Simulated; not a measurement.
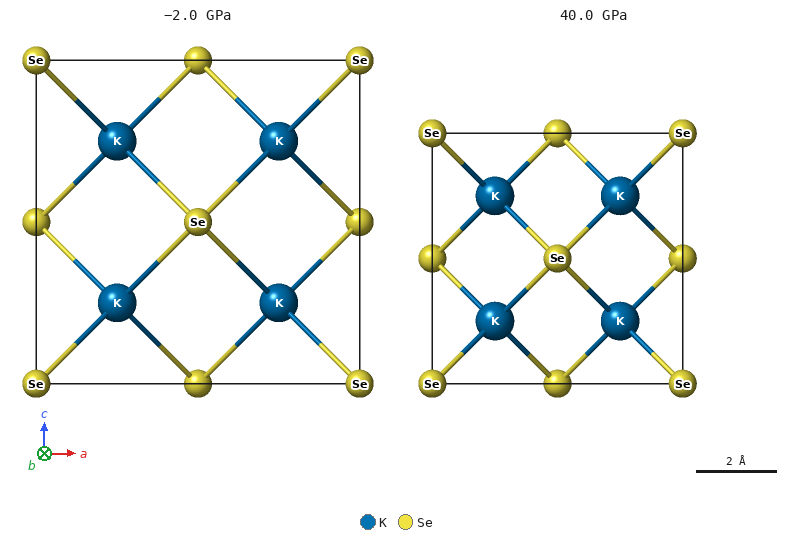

A crystal of K2Se (set up in Fm-3m), relaxed (cell and atoms) at several target pressures. The picture shows the first and the last member. The picture is a ball-and-stick view of the conventional cell (4 times the calculation's cell), seen along the b axis. Lengths and directions refer to the drawn axes.

Computed with an electronic-structure code: DFT r2SCAN, scalar-relativistic, plane waves, PAW. Settings: plane-wave cutoff 500 eV; k-point mesh 6 × 6 × 6; occupations gaussian; smearing width 0.02 eV; no spin polarisation; cell and atoms relaxed; force threshold 0.008 eV/Å.

```tsv
pressure (GPa)	volume (Å³/atom)	a (Å)	band gap (eV)
−2.0	44.264	8.099	2.19
0.0	37.690	7.676	2.55
2.0	34.343	7.442	2.76
5.0	31.291	7.214	2.96
10.0	?	?	?
20.0	24.398	6.640	3.30
40.0	20.565	6.272	2.94
```

Fill in the missing row.

Murnaghan's form V = V₀(1 + B′P/B₀)^(−1/B′), with V₀ = 37.690 Å³ from the row at zero pressure, fits the other rows with B₀ = 17.0 GPa and B′ = 3.91 (largest miss 0.302 Å³). At 10.0 GPa it gives 37.690 × (1 + 3.91 × 10.0/17.0)^(−1/3.91) = 27.772 Å³ per atom. The calculation gives 28.102 Å³/atom (a = 6.960 Å). The estimate is 0.330 Å³/atom too low. For the gap a parabola through the rows 0.0, 2.0, 5.0 gives 2.99 eV, and the calculation 3.20 eV (semilocal gaps, lower than measured ones as a rule). From the first member to the last: K–K 4.049 → 3.136 Å, K–Se 3.507 → 2.716 Å.

The whole series:

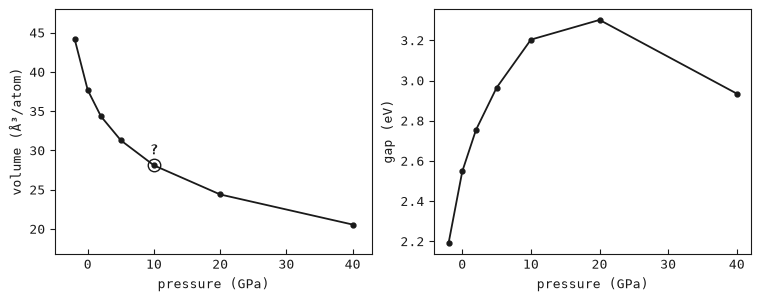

Timing: 7 of the runs behind this (inputs of 3 atoms) took 10 to 25 s of wall time each (median 13 s), on one thread of Intel Xeon Platinum 8488C (Sapphire Rapids), where recorded. For example: r2SCAN cell relaxation, 10 s. Some hosts were shared, so the times are rough. The program was a development build.
